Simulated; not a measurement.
# CsBr: geometry relaxation

The run: geometry relaxation of CsBr (2 atoms in the cell). Method and program: DFT PBEsol, scalar-relativistic, plane waves, PAW, no spin polarisation.

The structure derives from an entry of the Crystallography Open Database. Figures and captions count atoms from 1; the log counts them from 0 in places.

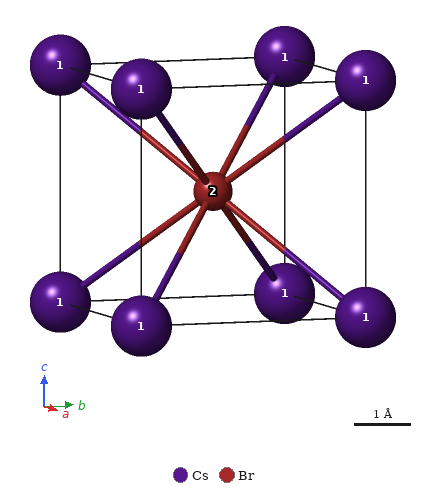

The starting structure (ball-and-stick view of the cell of the calculation, seen slightly off an axis; atoms are numbered from 1 in the order of the input). An atom can appear more than once, as a periodic image. Near neighbours in the periodic cell (some may lie outside the picture): Cs has 8 Br at 3.71 Å; Br has 8 Cs at 3.71 Å.

### Key numbers

```json
{"quantity": "outcome", "value": "converged"}
{"quantity": "space group (tolerance 0.01 Å)", "value": "Pm-3m (221)"}
{"quantity": "electrons treated", "value": "16"}
{"quantity": "free energy", "value": "−8325.8311 eV"}
{"quantity": "Fermi energy", "value": "5.489 eV"}
{"quantity": "gap on the k-point mesh", "value": "4.45 eV"}
{"quantity": "pressure", "value": "0.02 GPa"}
{"quantity": "final volume", "value": "76.24 Å³"}
{"quantity": "largest force (length of the vector) at the end", "value": "under 0.001 eV/Å"}
{"quantity": "final cell", "value": "a = 4.240 Å, b = 4.240 Å, c = 4.240 Å, α = 90.00°, β = 90.00°, γ = 90.00°"}
{"quantity": "hardware", "value": "1 thread of AMD EPYC (Zen 3), 192 GiB of memory available, shared host"}
{"quantity": "wall time", "value": "6.6 s"}
{"quantity": "peak memory", "value": "0.39 GiB"}
```

### Input file
```yaml
crystal:
  lattice:
    - [4.286, 0.0, 0.0]
    - [0.0, 4.286, 0.0]
    - [0.0, 0.0, 4.286]
  atoms:
    - { symbol: Cs, position: [0.0, 0.0, 0.0] }
    - { symbol: Br, position: [0.5, 0.5, 0.5] }
basis:
  ecutwfc: 420
kpoints:
  mp_grid: { grid: [6, 6, 6] }
hamiltonian:
  xc: pbesol
scf:
  occupations: { method: gaussian, width: 0.02 }
output:
  forces: true
  stress: true
  eigenvalues: true
  write_density: true
  write_potential: true
  elf: true
  volumetric_format: npy
relax:
  adjacent_minimum: "off"
  f_tol: 0.005
  max_steps: 80
  cell: { stress_tol: 0.05 }
```

Command:
```bash
dft run input.yaml --threads 1 --pin off --max-ram 1228MiB --backend cpu --events-out ev --progress --plain --runs-dir out
```

### The program's output
```
Engine: dft, x86_64-unknown-linux-gnu
Pseudopotentials: kind: paw
Pseudopotential: Cs, paw, valence charge 9, recommended cutoff 420 eV (normal), Cs.paw
Pseudopotential: Br, paw, valence charge 7, recommended cutoff 420 eV (normal), Br.paw
Functional definition: PBEsol
  exchange = pbesol_x
  correlation = pbesol_c
Crystal: 2 atoms, lattice volume = 78.733 Å³
Basis set: ecut = 420 eV, 1551 PW (Γ), exchange–correlation on 60×60×60 points (8 copies of the dense FFT grid, shifted against one another)
Bands: 12, of which v1, the nominal top of the filled ones, is band 8 counted from 1 (7 counted from 0)
Symmetry: 48 space group operations
Space group: Pm-3m (ITA 221), of the structure as read, at distance tolerance 4.3e-5 Å
k-points: 20 of 216
Non-local potential: Cs, projectors of the file, l = 0: 3, l = 1: 2, l = 2: 2, l = 3: 2
Non-local potential: Br, projectors of the file, l = 0: 2, l = 1: 2, l = 2: 2
PAW form: soft (Blöchl's): semilocal exchange-correlation on the pseudo side does not see the compensation charge
PAW frozen core: Cs, regenerated for the run's functional, and the local potential with it (the file was generated under x = pbe(κ = 0.804, μ = 0.2195149727645171), c = pbe(β = 0.06672455060314922))
PAW frozen core: Br, regenerated for the run's functional, and the local potential with it (the file was generated under x = pbe(κ = 0.804, μ = 0.2195149727645171), c = pbe(β = 0.06672455060314922))
PAW one-centre angular grid: Cs, 194 points (default); XC on 64 Gauss nodes
PAW one-centre angular grid: Br, 110 points (default); XC on 64 Gauss nodes
Initial density: superposition of atomic densities (neutral atoms: chi_scale 0, normalization atom), corrected by the library's trained network
Initial wavefunctions: pseudopotential atomic-orbital guess
Functional: x = pbesol(κ = 0.804, μ = 0.12345679012345678), c = pbesol(β = 0.046)
SCF iter   1: F=—  HF=-8325.827658 eV  |F-HF|=—  |Δ(HF+E_count)|=         —  Δρ=1.85e-3  dr2=4.67e-3  ethr=1.77e-3  ⟨swp⟩=8.1  Hψ=1737  notcnv=0
preconditioner: auto → Resta (q_TF=auto, 2.092 Å⁻¹)  ε∞=2.8  [insulator: Δε(μ)=4.307 eV  Ē_g=11.629 eV  σ=0.020 eV  W_gap=1.00  n_scr=18 (ndim 8)  ℏωp=15.7 eV  f_vac=0.000  D(μ)=0.00/eV (n_scr^D=0)  ε∞_Penn≈2.8]
SCF iter   2: F=—  HF=-8325.827348 eV  |F-HF|=—  |Δ(HF+E_count)|=   3.10e-4  Δρ=9.30e-4  dr2=9.23e-4  ethr=2.92e-5  ⟨swp⟩=2.3  Hψ=603  notcnv=0
SCF iter   3: F=—  HF=-8325.827595 eV  |F-HF|=—  |Δ(HF+E_count)|=   2.47e-4  Δρ=2.36e-4  dr2=4.50e-5  ethr=5.77e-6  ⟨swp⟩=2.0  Hψ=402  notcnv=0
SCF iter   4: F=—  HF=-8325.827648 eV  |F-HF|=—  |Δ(HF+E_count)|=   5.27e-5  Δρ=2.67e-5  dr2=2.94e-7  ethr=2.81e-7  ⟨swp⟩=2.0  Hψ=374  notcnv=0
iter 5 did not close the SCF: its close was put off for the readings that it lacked (scf_convergence_deferred on its scf_iter line)
SCF iter   5: F=-8325.827648 eV  HF=-8325.827648 eV  |F-HF|=2.96e-8  |Δ(HF+E_count)|=   7.57e-7  Δρ=4.69e-6  dr2=1.74e-8  ethr=1.84e-9  ⟨swp⟩=2.1  Hψ=402  notcnv=0
SCF iter   6: F=-8325.827648 eV  HF=-8325.827648 eV  |F-HF|=7.40e-10  |Δ(HF+E_count)|=   3.37e-8  Δρ=8.81e-7  dr2=3.89e-10  ethr=1.09e-10  ⟨swp⟩=6.5  Hψ=1620  notcnv=0
SCF 1 converged in 6 iterations: F = -8325.827648 eV  dr2 = 3.89e-10
  greatest PAW one-centre occupation: 0.926 electrons in one spin orbital (limit 2), on the Cs atom at site 0 (counted from 0), in its partial waves of l = 0
relax step   1: F+E_penalty+E_count = -8325.82764848 eV  Δ(F+E_penalty+E_count) = +0.000e0 eV  max|allowed force component| = 1.565e-29 eV/Å  Δτ_max = 0.0000 Å  P = -0.449 GPa  Ω = 78.733 Å³  (6 SCF iters, dr2 threshold 1.00e-7 eV, accepted)
Crystal: 2 atoms, lattice volume = 77.799 Å³
Basis set: ecut = 420 eV, 1503 PW (Γ), exchange–correlation on 60×60×60 points (8 copies of the dense FFT grid, shifted against one another)
Initial density: handed on by an earlier stage of this run
Initial wavefunctions: those handed on with the density
iter 1 solved again at ethr=7.24e-7 eV; its pass at ethr=3.10e-3 eV (dr2=1.16e-4 eV) is discarded
SCF iter   1: F=—  HF=-8325.829868 eV  |F-HF|=—  |Δ(HF+E_count)|=         —  Δρ=2.15e-4  dr2=1.04e-4  ethr=7.24e-7  ⟨swp⟩=3.2  Hψ=1994  notcnv=0
preconditioner: auto → Resta (q_TF=auto, 2.096 Å⁻¹)  ε∞=2.8  [insulator: Δε(μ)=4.368 eV  Ē_g=11.663 eV  σ=0.020 eV  W_gap=1.00  n_scr=18 (ndim 8)  ℏωp=15.8 eV  f_vac=0.000  D(μ)=0.00/eV (n_scr^D=0)  ε∞_Penn≈2.8]
SCF iter   2: F=—  HF=-8325.829835 eV  |F-HF|=—  |Δ(HF+E_count)|=   3.33e-5  Δρ=9.85e-5  dr2=1.87e-5  ethr=6.48e-7  ⟨swp⟩=2.0  Hψ=284  notcnv=0
SCF iter   3: F=—  HF=-8325.829829 eV  |F-HF|=—  |Δ(HF+E_count)|=   6.21e-6  Δρ=3.74e-5  dr2=1.33e-6  ethr=1.17e-7  ⟨swp⟩=2.2  Hψ=321  notcnv=0
SCF iter   4: F=-8325.829829 eV  HF=-8325.829829 eV  |F-HF|=5.04e-9  |Δ(HF+E_count)|=   1.07e-7  Δρ=5.35e-6  dr2=1.90e-8  ethr=1.25e-9  ⟨swp⟩=11.4  Hψ=2039  notcnv=0
SCF 2 converged in 4 iterations: F = -8325.829829 eV  dr2 = 1.90e-8
relax step   2: F+E_penalty+E_count = -8325.82982878 eV  Δ(F+E_penalty+E_count) = -2.180e-3 eV  max|allowed force component| = 1.307e-30 eV/Å  Δτ_max = 0.0000 Å  P = -0.285 GPa  Ω = 77.799 Å³  energy of the carried Pulay correction = +3.521e-5 eV  (4 SCF iters, dr2 threshold 2.00e-7 eV, accepted)
Crystal: 2 atoms, lattice volume = 76.236 Å³
iter 1 solved again at ethr=1.93e-6 eV; its pass at ethr=3.10e-3 eV (dr2=3.09e-4 eV) is discarded
SCF iter   1: F=—  HF=-8325.831314 eV  |F-HF|=—  |Δ(HF+E_count)|=         —  Δρ=3.61e-4  dr2=2.83e-4  ethr=1.93e-6  ⟨swp⟩=3.1  Hψ=1999  notcnv=0
preconditioner: auto → Resta (q_TF=auto, 2.103 Å⁻¹)  ε∞=2.8  [insulator: Δε(μ)=4.435 eV  Ē_g=11.702 eV  σ=0.020 eV  W_gap=1.00  n_scr=18 (ndim 8)  ℏωp=15.9 eV  f_vac=0.000  D(μ)=0.00/eV (n_scr^D=0)  ε∞_Penn≈2.8]
SCF iter   2: F=—  HF=-8325.831223 eV  |F-HF|=—  |Δ(HF+E_count)|=   9.15e-5  Δρ=1.66e-4  dr2=5.04e-5  ethr=1.77e-6  ⟨swp⟩=2.0  Hψ=294  notcnv=0
SCF iter   3: F=—  HF=-8325.831207 eV  |F-HF|=—  |Δ(HF+E_count)|=   1.62e-5  Δρ=6.10e-5  dr2=3.69e-6  ethr=3.15e-7  ⟨swp⟩=2.1  Hψ=311  notcnv=0
SCF iter   4: F=-8325.831206 eV  HF=-8325.831206 eV  |F-HF|=4.19e-8  |Δ(HF+E_count)|=   4.58e-7  Δρ=7.43e-6  dr2=3.38e-8  ethr=1.25e-9  ⟨swp⟩=8.4  Hψ=2052  notcnv=0
SCF 3 converged in 4 iterations: F = -8325.831206 eV  dr2 = 3.38e-8
relax step   3: F+E_penalty+E_count = -8325.83120619 eV  Δ(F+E_penalty+E_count) = -1.377e-3 eV  max|allowed force component| = 1.528e-30 eV/Å  Δτ_max = 0.0000 Å  P = +0.021 GPa  Ω = 76.236 Å³  energy of the carried Pulay correction = +9.506e-5 eV  (4 SCF iters, dr2 threshold 2.00e-7 eV, accepted)
Initial wavefunctions: pseudopotential atomic-orbital guess (no wavefunctions were taken with the density)
iter 1 solved again at ethr=1.15e-6 eV; its pass at ethr=3.10e-3 eV (dr2=1.84e-4 eV) is discarded
SCF iter   1: F=—  HF=-8325.831104 eV  |F-HF|=—  |Δ(HF+E_count)|=         —  Δρ=1.80e-5  dr2=5.86e-8  ethr=1.15e-6  ⟨swp⟩=3.0  Hψ=2418  notcnv=0
eigensolver tolerance schedule: the retry pair's looser diagonalisation over-reported the residual by 3139.07 of it (diagonalisation noise at an unbounded share of the residual, at the tolerance the schedule requests for it); recorded, not acted on — ethr = c·dr2/N_el stays at c = 1.0e-1
preconditioner: auto → Resta (q_TF=auto, 2.103 Å⁻¹)  ε∞=2.8  [insulator: Δε(μ)=4.453 eV  Ē_g=11.709 eV  σ=0.020 eV  W_gap=1.00  n_scr=18 (ndim 8)  ℏωp=15.9 eV  f_vac=0.000  D(μ)=0.00/eV (n_scr^D=0)  ε∞_Penn≈2.8]
SCF iter   2: F=—  HF=-8325.831103 eV  |F-HF|=—  |Δ(HF+E_count)|=   9.35e-7  Δρ=9.27e-6  dr2=2.10e-8  ethr=3.66e-10  ⟨swp⟩=3.3  Hψ=524  notcnv=0
SCF iter   3: F=—  HF=-8325.831103 eV  |F-HF|=—  |Δ(HF+E_count)|=   4.91e-8  Δρ=1.26e-6  dr2=1.06e-9  ethr=1.31e-10  ⟨swp⟩=2.8  Hψ=388  notcnv=0
SCF iter   4: F=—  HF=-8325.831103 eV  |F-HF|=—  |Δ(HF+E_count)|=  4.00e-10  Δρ=5.20e-7  dr2=1.29e-10  ethr=6.65e-12  ⟨swp⟩=2.6  Hψ=385  notcnv=0
SCF iter   5: F=-8325.831103 eV  HF=-8325.831103 eV  |F-HF|=1.82e-12  |Δ(HF+E_count)|=  1.78e-10  Δρ=7.31e-8  dr2=2.68e-12  ethr=1.00e-12  ⟨swp⟩=6.3  Hψ=1146  notcnv=0
SCF 4 converged in 5 iterations: F = -8325.831103 eV  dr2 = 2.68e-12
relax step   4: F+E_penalty+E_count = -8325.83110262 eV  Δ(F+E_penalty+E_count) = +1.036e-4 eV  max|allowed force component| = 2.564e-30 eV/Å  Δτ_max = 0.0000 Å  P = +0.022 GPa  Ω = 76.236 Å³  stress off target by 2.20e-2 GPa  SCF on the basis re-selected at this cell (its energy is not comparable with the rows above)  (5 SCF iters)
```

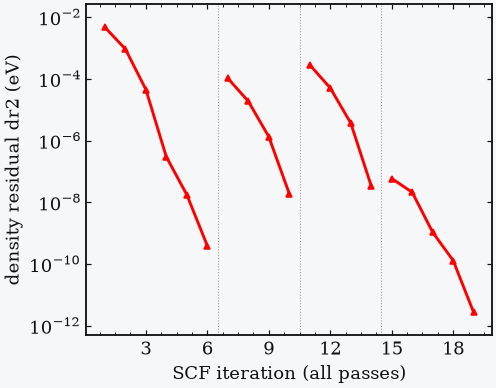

Convergence of the self-consistent field: density residual dr2 against the SCF iteration. The dotted lines part the SCF passes of the relaxation: geometry steps, rejected trials and re-solves on a re-selected basis. The passes take 6, 4, 4 and 5 iterations.

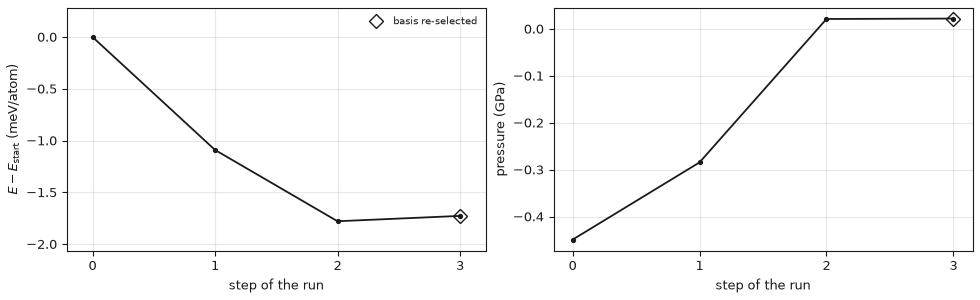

Progress of the relaxation, step by step (the first geometry is step 0 here and step 1 in the log).

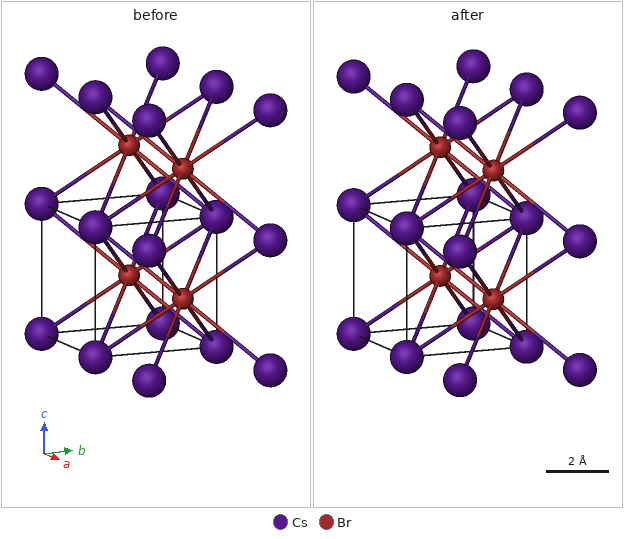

Before (left) and after (right) the relaxation, at one scale (ball-and-stick view of the cell of the calculation, repeated 2 × 1 × 2, seen slightly off an axis). No atom moves by more than 0.005 Å relative to the cell. The volume changes by −3.2 %, with a = b = c 4.286 → 4.240 Å (−1.1 %). Among the contacts that change: Cs1–Br2 3.712 → 3.672 Å. The space group stays Pm-3m (No. 221). After 2 geometry steps the energy has fallen by 1.8 meV per atom. All forces vanish by symmetry, so only the cell relaxes. The pressure goes from −0.45 to 0.02 GPa. A last SCF at the same geometry on a re-selected plane-wave basis shifts the energy by +0.1 meV per atom. (Atoms are counted from 1 in the order of the input.)

```
basis re-selected at this cell: Δ(F+E_penalty+E_count) = +1.036e-4 eV, ΔP = +0.001 GPa vs the last step (what re-selecting the basis moved, of the pressure what is left beyond the Pulay correction that the steps carried, after the strain that the cell walked since its last selection, with what the two solves' SCF thresholds leave and, on support functions, any second-order correction that the steps lacked; it is no measure of the basis error at this ecutwfc). This SCF's stress stands 2.20e-2 GPa from its target on what of the cell is left free (relax.cell.stress_tol is 5.00e-2 GPa) and its largest allowed force component is 2.56e-30 eV/Å (relax.f_tol is 5.00e-3 eV/Å): within both
SCF converged after 5 iterations
Free energy (F): -8325.831103 eV
Harris-Foulkes:  -8325.831103 eV  (|F-HF|=1.82e-12)
Internal energy: -8325.831103 eV  (E = F + TS)
E sigma→0 (E₀):  -8325.831103 eV
Fermi energy:    5.489489 eV
--- Per-component energies (eV) ---
  E_band       = -54.181321
  E_kinetic    = 276.990307
  E_local      = -402.260789  (includes V_loc(G=0)·N_el)
  E_nonlocal   = 101.684128
  E_hartree    = 117.230686
  E_xc         = -435.529868
  E_vxc        = -231.708823  (∫ρ·V_xc dr)
  E_paw        = -7186.309942  (= ΣΔE_a)
  E_vpaw       = -33.347516  (= ΣTr[D̂ρ^β])
  E_aug_tail   = -0.000002  (compensation charges beyond the density's cutoff)
  E_ewald      = -797.872054
  E_core_change = 0.236430  (= ΣΔE_core)
  E_smearing   = -0.000000  (= −TS)
  E_closure    = 0.000000  (closes the sum)
  Σ components = -8325.831103   (vs F -8325.831103, Δ=0.00e0)
--- Forces (eV/Å), atoms counted from 1 ---
  atom   1  Cs    -0.00000000     0.00000000     0.00000000
  atom   2  Br    -0.00000000    -0.00000000    -0.00000000
  max |Σ_I F_I| component: 5.39e-30 eV/Å
--- Stress (GPa, compression-positive) ---
        0.021975       0.000000      -0.000000
        0.000000       0.021975       0.000000
       -0.000000       0.000000       0.021975
  P = ⅓ Tr σ = 0.0220 GPa (0.220 kbar)
--- Band table (eV; the first three rows and the last of 20) ---
  k-point 0: bands = ["-16.4412", "-9.1710", "-3.0007", "-3.0007", "-3.0007", "3.2631", "3.2631", "3.2631", "7.7157", "8.0301", "8.0301", "12.4769"]
  k-point 1: bands = ["-16.4255", "-9.1767", "-3.1167", "-2.9702", "-2.9702", "2.8114", "3.2044", "3.2044", "8.2136", "8.4078", "8.6716", "12.2933"]
  k-point 2: bands = ["-16.3938", "-9.1904", "-3.3239", "-2.9074", "-2.9074", "2.1138", "3.0826", "3.0826", "8.7077", "9.7994", "10.1361", "12.0423"]
  k-point 19: bands = ["-16.2743", "-8.9743", "-3.4485", "-3.4485", "-3.4485", "1.9695", "1.9695", "1.9695", "11.6839", "11.6839", "11.6839", "12.4350"]
--- Relaxed structure (3 steps of the walk, 3 accepted, 1 SCFs on fresh bases) ---
  F+E_penalty+E_count = -8325.83110262 eV   max|allowed force component| = 2.564e-30 eV/Å   (the final SCF, on the basis selected at the relaxed cell)
  cell:  # Å, volume = 76.2362 Å³
    - [4.240207993218973, 3.859884596876085e-33, 3.209883240645393e-35]
    - [3.859884596876085e-33, 4.240207993218973, 0.0]
    - [-9.62964972193618e-35, 0.0, 4.240207993218973]
  atoms:
    - { symbol: Cs, position: [-8.425381814583401e-36, 5.148844442457133e-36, 3.744614139810304e-36] }
    - { symbol: Br, position: [0.49999999999999994, 0.49999999999999994, 0.49999999999999994] }
```

### Trajectory as extended XYZ (Å, eV, eV/Å), 4 frames, from step=1 to step=4
```
2
Lattice="4.2860 0.0000 0.0000 0.0000 4.2860 0.0000 0.0000 0.0000 4.2860" Properties=species:S:1:pos:R:3:forces:R:3 step=1 energy=-8325.82765 pressure_GPa=-0.45
Cs    0.0000    0.0000    0.0000    0.0000   0.0000   0.0000
Br    2.1430    2.1430    2.1430    0.0000   0.0000   0.0000
2
Lattice="4.2690 0.0000 0.0000 0.0000 4.2690 0.0000 0.0000 0.0000 4.2690" Properties=species:S:1:pos:R:3:forces:R:3 step=2 energy=-8325.82983 pressure_GPa=-0.28
Cs    0.0000    0.0000    0.0000    0.0000   0.0000   0.0000
Br    2.1345    2.1345    2.1345    0.0000   0.0000   0.0000
2
Lattice="4.2402 0.0000 0.0000 0.0000 4.2402 0.0000 0.0000 0.0000 4.2402" Properties=species:S:1:pos:R:3:forces:R:3 step=3 energy=-8325.83121 pressure_GPa=0.02
Cs    0.0000    0.0000    0.0000    0.0000   0.0000   0.0000
Br    2.1201    2.1201    2.1201    0.0000   0.0000   0.0000
2
Lattice="4.2402 0.0000 0.0000 0.0000 4.2402 0.0000 0.0000 0.0000 4.2402" Properties=species:S:1:pos:R:3:forces:R:3 step=4 energy=-8325.83110 pressure_GPa=0.02
Cs    0.0000    0.0000    0.0000    0.0000   0.0000   0.0000
Br    2.1201    2.1201    2.1201    0.0000   0.0000   0.0000
```

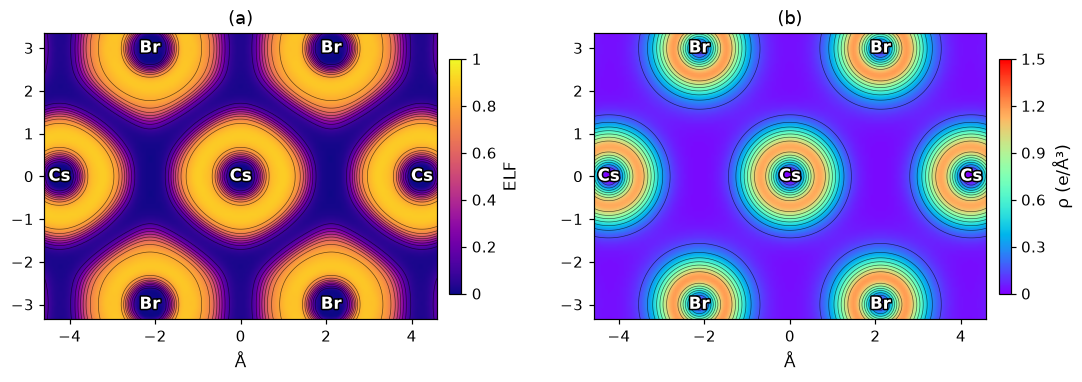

(a) ELF; (b) valence charge density (pseudo) on the (101̄) plane of the conventional cell. The section cuts through Cs and Br sites. Away from the nuclei the density in this plane falls to 0.02 e/Å³ at its lowest. The strong features right at Cs lie inside the PAW spheres (semicore, d or f shells) and say nothing about bonding. The plotted fields are those of the smooth pseudo-waves, so they aren't physical inside the PAW spheres.

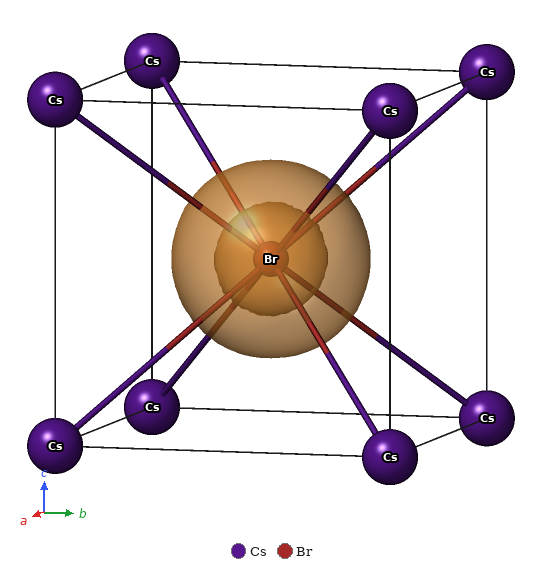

Isosurface of the ELF at 0.8 (orange), seen slightly off an axis. Core shells and regions of very low density are left out. Sticks mark near contacts. The outline is the cell set on symmetry axes. Along the contacts the grid gives the following. Cs–Br (3.67 Å): the ELF is about 0.05 at the midpoint, which marks a largely ionic contact.
